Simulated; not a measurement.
**GaP: one change and its effect**

System: GaP (R3m, 8 atoms in the cell).
Method of run 1: DFT PBE, scalar-relativistic, plane waves, PAW, no spin polarisation.

The structure derives from an entry of the Crystallography Open Database. Text and figures count atoms from 1; the logs count them from 0 in places.

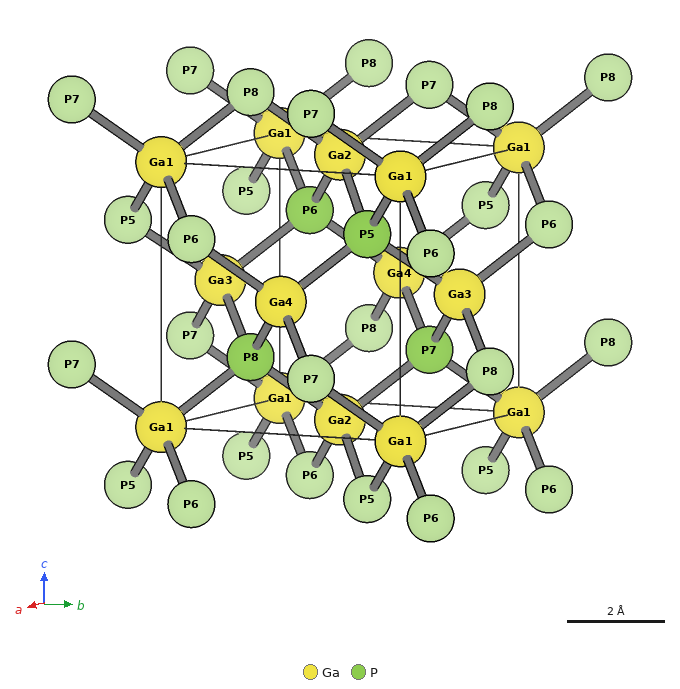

Fig. 1: The structure (ball-and-stick view of the cell of the calculation, seen at an oblique angle; neighbours outside the cell are drawn fainter; atoms are numbered from 1 in the order of the input). Near neighbours in the crystal (not all of them lie inside the picture): Ga has 4 P at 2.30 to 2.41 Å; P has 4 Ga at 2.30 to 2.41 Å.

**Input file, run 1**
```yaml
crystal:
  lattice:
    - [5.505073622, 0.0, 0.0]
    - [0.0, -5.505073622, 0.0]
    - [0.0, 0.0, -5.505073622]
  atoms:
    - { symbol: Ga, position: [0.0, 0.0, 0.0] }
    - { symbol: Ga, position: [0.5, 0.5, 0.0] }
    - { symbol: Ga, position: [0.5, 0.0, 0.5] }
    - { symbol: Ga, position: [0.0, 0.5, 0.5] }
    - { symbol: P, position: [0.7583900824, 0.7416099176, 0.7416099176] }
    - { symbol: P, position: [0.25, 0.25, 0.75] }
    - { symbol: P, position: [0.25, 0.75, 0.25] }
    - { symbol: P, position: [0.75, 0.25, 0.25] }
basis:
  ecutwfc: 420
kpoints:
  mp_grid: { grid: [6, 6, 6] }
hamiltonian:
  xc: pbe
scf:
  occupations: { method: gaussian, width: 0.05 }
output:
  forces: true
  stress: true
  eigenvalues: true
  write_density: true
  write_potential: true
  elf: true
  volumetric_format: npy
```

Launched with:
```bash
dft run input.yaml --threads 1 --pin off --max-ram 2560MiB --backend cpu --events-out ev --progress --plain --runs-dir out
```

Hardware: 1 thread of Intel Xeon @ 2.50GHz (Skylake/Cascade Lake), 12 GiB of memory available, shared host.

**Output, shortened to warnings, some set-up lines, iterations and results (run 1)**
```
Basis set: ecut = 420 eV, 3239 PW (Γ), exchange–correlation on 80×80×80 points (8 copies of the dense FFT grid, shifted against one another)
Symmetry: 6 space group operations
k-points: 32 of 216 (time reversal used)
Initial density: superposition of atomic densities (neutral atoms: chi_scale 0, normalization atom), corrected by the library's trained network
[...]
SCF iter   1: F=—  HF=-18158.207693 eV  |F-HF|=—  |Δ(HF+E_count)|=         —  Δρ=1.53e-3  dr2=6.35e-3  ethr=1.77e-3  ⟨swp⟩=8.0  Hψ=6145  notcnv=0
SCF iter   2: F=—  HF=-18158.200143 eV  |F-HF|=—  |Δ(HF+E_count)|=   7.55e-3  Δρ=1.12e-3  dr2=2.04e-3  ethr=8.82e-6  ⟨swp⟩=2.9  Hψ=2983  notcnv=0  defer=21
SCF iter   3: F=—  HF=-18158.199872 eV  |F-HF|=—  |Δ(HF+E_count)|=   2.71e-4  Δρ=4.71e-4  dr2=6.27e-4  ethr=2.83e-6  ⟨swp⟩=2.0  Hψ=2145  notcnv=0  defer=21
SCF iter   4: F=—  HF=-18158.200059 eV  |F-HF|=—  |Δ(HF+E_count)|=   1.87e-4  Δρ=1.94e-4  dr2=1.05e-4  ethr=8.71e-7  ⟨swp⟩=2.0  Hψ=1616  notcnv=0  defer=21
SCF iter   5: F=—  HF=-18158.200139 eV  |F-HF|=—  |Δ(HF+E_count)|=   7.98e-5  Δρ=8.61e-5  dr2=9.35e-6  ethr=1.46e-7  ⟨swp⟩=2.0  Hψ=1846  notcnv=0  defer=21
SCF iter   6: F=—  HF=-18158.200116 eV  |F-HF|=—  |Δ(HF+E_count)|=   2.28e-5  Δρ=6.79e-6  dr2=1.11e-7  ethr=1.30e-8  ⟨swp⟩=2.7  Hψ=2760  notcnv=0  defer=21
SCF iter   7: F=-18158.200116 eV  HF=-18158.200116 eV  |F-HF|=4.95e-9  |Δ(HF+E_count)|=   2.04e-7  Δρ=2.03e-6  dr2=5.60e-9  ethr=1.39e-10  ⟨swp⟩=15.0  Hψ=10558  notcnv=0
SCF 1 converged in 7 iterations: F = -18158.200116 eV  dr2 = 5.60e-9
SCF converged after 7 iterations
Free energy (F): -18158.200116 eV
Harris-Foulkes:  -18158.200116 eV  (|F-HF|=4.95e-9)
Internal energy: -18158.200116 eV  (E = F + TS)
E sigma→0 (E₀):  -18158.200116 eV
Fermi energy:    7.505172 eV
--- Per-component energies (eV) ---
  E_band       = -254.856042
  E_kinetic    = 741.566569
  E_local      = -8882.317962  (includes V_loc(G=0)·N_el)
  E_nonlocal   = 1835.275054
  E_hartree    = 4100.780510
  E_xc         = -521.273797
  E_vxc        = -473.673018  (∫ρ·V_xc dr)
  E_paw        = -10234.120050  (= ΣΔE_a)
  E_vpaw       = -1677.266274  (= ΣTr[D̂ρ^β])
  E_aug_tail   = -0.000347  (compensation charges beyond the density's cutoff)
  E_ewald      = -5198.110093
  E_smearing   = -0.000000  (= −TS)
  E_closure    = 0.000000  (closes the sum)
  Σ components = -18158.200116   (vs F -18158.200116, Δ=0.00e0)
--- Forces (eV/Å), atoms counted from 1 ---
  atom   1  Ga    -0.04896407     0.10830249     0.10830249
  atom   2  Ga     0.10830249    -0.04896407     0.10830249
  atom   3  Ga     0.10830249     0.10830249    -0.04896407
  atom   4  Ga     0.32601662     0.32601662     0.32601662
  atom   5  P     -0.58174670    -0.58174670    -0.58174670
  atom   6  P      0.05111659     0.05111659    -0.01414390
  atom   7  P      0.05111659    -0.01414390     0.05111659
  atom   8  P     -0.01414390     0.05111659     0.05111659
  max |Σ_I F_I| component: 1.02e-7 eV/Å
--- Stress (GPa, compression-positive) ---
        0.113590       0.345472       0.345472
        0.345472       0.113590       0.345472
        0.345472       0.345472       0.113590
  P = ⅓ Tr σ = 0.1136 GPa (1.136 kbar)
```

Run 2 used a changed input.

**The two runs side by side**

| quantity | run 1 | run 2 |
| --- | --- | --- |
| outcome | converged | converged |
| free energy per atom (eV) | −2269.7750 | −2269.7788 |
| gap on the mesh (eV) | 1.52 | 1.52 |
| pressure (GPa) | 0.11 | 0.06 |
| largest force (eV/Å) | 1.008 | 0.428 |
| SCF iterations | 7 | 7 |
| irreducible k-points | 32 | 32 |
| plane waves at Γ | 3239 | 3239 |
| wall time (shared host) | 29 s | 31 s |

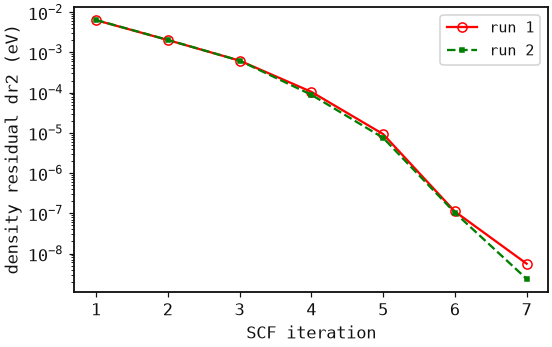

Fig. 2: Convergence of the two runs: density residual dr2 against the SCF iteration. Run 1 takes 7 iterations in all, and run 2 takes 7.

Which change of the input explains these differences?

The change (lines with − go, lines with + come):
```diff
-    - { symbol: P, position: [0.7583900824, 0.7416099176, 0.7416099176] }
+    - { symbol: P, position: [0.7458049588, 0.7541950412, 0.7541950412] }
```

With the same functional and potentials, run 2 lies 3.8 meV per atom lower. The largest force goes from 1.008 to 0.428 eV/Å. The number of SCF iterations is the same.

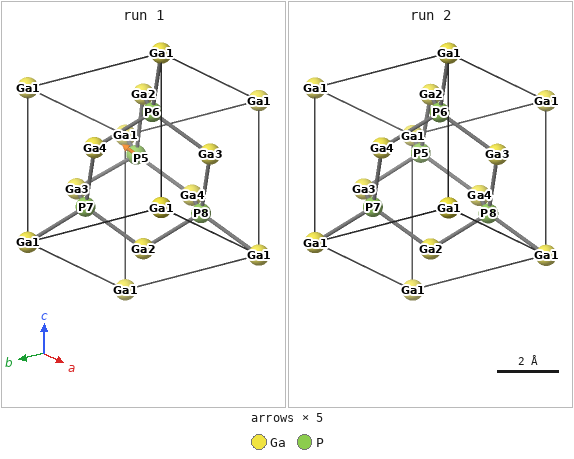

Fig. 3: The two input geometries at one scale (ball-and-stick view of the cell of the calculation, seen at an oblique angle). The orange arrows on the first give the shifts of the atoms relative to the cell, magnified 5 times. The atom that moves furthest is P5 (0.12 Å). Ga stays in place. The lattice vectors keep their values. Among the contacts that change: Ga4–P5 2.304 → 2.424 Å, Ga1–P5 2.412 → 2.371 Å.

**Output, shortened to warnings, some set-up lines, iterations and results (run 2)**
```
Basis set: ecut = 420 eV, 3239 PW (Γ), exchange–correlation on 80×80×80 points (8 copies of the dense FFT grid, shifted against one another)
Symmetry: 6 space group operations
k-points: 32 of 216 (time reversal used)
Initial density: superposition of atomic densities (neutral atoms: chi_scale 0, normalization atom), corrected by the library's trained network
[...]
SCF iter   1: F=—  HF=-18158.237704 eV  |F-HF|=—  |Δ(HF+E_count)|=         —  Δρ=1.54e-3  dr2=6.42e-3  ethr=1.77e-3  ⟨swp⟩=8.2  Hψ=6129  notcnv=0
SCF iter   2: F=—  HF=-18158.230301 eV  |F-HF|=—  |Δ(HF+E_count)|=   7.40e-3  Δρ=1.13e-3  dr2=2.05e-3  ethr=8.91e-6  ⟨swp⟩=2.8  Hψ=2971  notcnv=0  defer=14
SCF iter   3: F=—  HF=-18158.230032 eV  |F-HF|=—  |Δ(HF+E_count)|=   2.70e-4  Δρ=4.70e-4  dr2=6.27e-4  ethr=2.85e-6  ⟨swp⟩=2.0  Hψ=2173  notcnv=0  defer=14
SCF iter   4: F=—  HF=-18158.230222 eV  |F-HF|=—  |Δ(HF+E_count)|=   1.91e-4  Δρ=1.89e-4  dr2=8.89e-5  ethr=8.71e-7  ⟨swp⟩=2.0  Hψ=1680  notcnv=0  defer=14
SCF iter   5: F=—  HF=-18158.230261 eV  |F-HF|=—  |Δ(HF+E_count)|=   3.87e-5  Δρ=7.48e-5  dr2=7.56e-6  ethr=1.24e-7  ⟨swp⟩=3.0  Hψ=2488  notcnv=0  defer=14
SCF iter   6: F=—  HF=-18158.230276 eV  |F-HF|=—  |Δ(HF+E_count)|=   1.46e-5  Δρ=8.64e-6  dr2=1.04e-7  ethr=1.05e-8  ⟨swp⟩=2.0  Hψ=1819  notcnv=0  defer=14
SCF iter   7: F=-18158.230276 eV  HF=-18158.230276 eV  |F-HF|=1.64e-9  |Δ(HF+E_count)|=   1.15e-7  Δρ=1.46e-6  dr2=2.35e-9  ethr=1.39e-10  ⟨swp⟩=14.7  Hψ=10532  notcnv=0
SCF 1 converged in 7 iterations: F = -18158.230276 eV  dr2 = 2.35e-9
SCF converged after 7 iterations
Free energy (F): -18158.230276 eV
Harris-Foulkes:  -18158.230276 eV  (|F-HF|=1.64e-9)
Internal energy: -18158.230276 eV  (E = F + TS)
E sigma→0 (E₀):  -18158.230276 eV
Fermi energy:    7.507321 eV
--- Per-component energies (eV) ---
  E_band       = -254.757121
  E_kinetic    = 741.528485
  E_local      = -8881.796298  (includes V_loc(G=0)·N_el)
  E_nonlocal   = 1835.276963
  E_hartree    = 4100.602454
  E_xc         = -521.257764
  E_vxc        = -473.654121  (∫ρ·V_xc dr)
  E_paw        = -10234.147803  (= ΣΔE_a)
  E_vpaw       = -1677.316049  (= ΣTr[D̂ρ^β])
  E_aug_tail   = -0.000346  (compensation charges beyond the density's cutoff)
  E_ewald      = -5198.435968
  E_smearing   = -0.000000  (= −TS)
  E_closure    = -0.000000  (closes the sum)
  Σ components = -18158.230276   (vs F -18158.230276, Δ=0.00e0)
--- Forces (eV/Å), atoms counted from 1 ---
  atom   1  Ga     0.03001246    -0.05382331    -0.05382331
  atom   2  Ga    -0.05382331     0.03001246    -0.05382331
  atom   3  Ga    -0.05382331    -0.05382331     0.03001246
  atom   4  Ga    -0.12488721    -0.12488721    -0.12488721
  atom   5  P      0.24708363     0.24708363     0.24708363
  atom   6  P     -0.02607196    -0.02607196     0.00758146
  atom   7  P     -0.02607196     0.00758146    -0.02607196
  atom   8  P      0.00758146    -0.02607196    -0.02607196
  max |Σ_I F_I| component: 2.14e-7 eV/Å
--- Stress (GPa, compression-positive) ---
        0.061332      -0.139197      -0.139197
       -0.139197       0.061332      -0.139197
       -0.139197      -0.139197       0.061332
  P = ⅓ Tr σ = 0.0613 GPa (0.613 kbar)
```
